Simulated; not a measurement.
System: ZnCdS₂, space group P3m1 (No. 156).

Starting cell:
```xyz
4
Lattice="4.0108 0.0000 0.0000 -2.0054 3.4735 0.0000 0.0000 0.0000 6.6306" Properties=species:S:1:pos:R:3 pbc="T T T"
Zn    0.0000    0.0000    6.6290
Cd    0.0000    2.3156    3.3526
S     0.0000    2.3156    5.9146
S     0.0000    0.0000    2.3512
```

Calculation: deformation of a crystal at fixed volume, lengths along the axis scaled against those across it, fractional coordinates fixed, by plane-wave density functional theory with PAW datasets, free energies less that of the undisturbed cell, pressure positive in compression; scalar-relativistic. Level: PBEsol, no spin polarisation.

wave cutoff 420 eV; k mesh 9×9×6; occupations Gaussian; smearing width 0.05 eV; k shift (0, 0, 0) (mesh steps); start as given; path axial; axis direction (0, 0, 1) (Cartesian unit vector).

Predict the energy change and pressure against relative axial ratio. The relative axial ratio takes the values 0.85, 0.92, 1.00, 1.10, 1.20.

The energy change is 152 meV/atom at relative axial ratio 0.85 and 137 meV/atom at 1.20; the lowest computed point is at relative axial ratio 1.00 (0 meV/atom), and no other minimum shows. The pressure goes from 0.227 GPa at relative axial ratio 0.85 to −1.058 GPa at 1.20, not monotonically, with a low of −3.310 GPa at 1.00, and changes sign near 0.86.

| axial ratio relative to the start | energy change (meV/atom) | pressure (GPa) |
| --- | --- | --- |
| 0.85 | 152 | 0.227 |
| 0.92 | 36 | −2.303 |
| 1.00 | 0 | −3.310 |
| 1.10 | 41 | −2.764 |
| 1.20 | 137 | −1.058 |

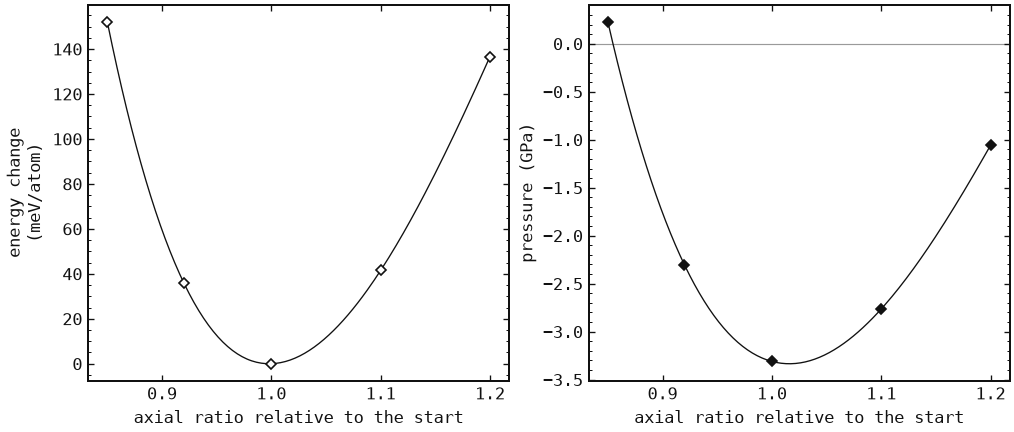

Note: odd k mesh can miss points on the zone edge; reference crystal is not relaxed; the atomic fractions, and in a volume scan the shape, are frozen while scaling, which makes layered, chain and framework solids too stiff.

Run times: 5 of the runs behind this (PBEsol single point; inputs of 4 atoms) took 12 to 13 s of wall time each (median 12 s), on one thread (processor not recorded). The program was a development build.
